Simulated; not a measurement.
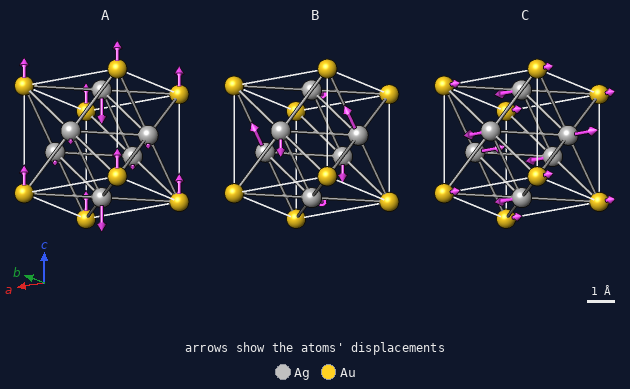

Modes of crystalline Ag₃Au at 1.02 times its rest volume, space group Pm-3m (No. 221), at the zone centre (one member of each degenerate set). The pink arrows give the relative displacements of the atoms. Style: ball-and-stick. Shown: the cell of the calculation, from a free direction.

Computed with an electronic-structure code, DFT PBE, scalar-relativistic, plane waves, PAW.

The frequencies depend somewhat on the k-mesh and the smearing.

Which are infrared-active and which Raman-active?

A is T₁u, infrared-active by symmetry (88 cm⁻¹). B is T₂u, silent by symmetry (neither infrared- nor Raman-active) (99 cm⁻¹). C is T₁u, infrared-active by symmetry (145 cm⁻¹). The crystal has a centre of inversion, so no mode is both. In a metal the free carriers screen the infrared response.

Run time: the PBE phonon run behind this took 14 min of wall time on 2 threads of AMD EPYC 7R43 (Zen 3), with a peak memory of 1.8 GiB. The host was shared with other jobs. The program was a development build.
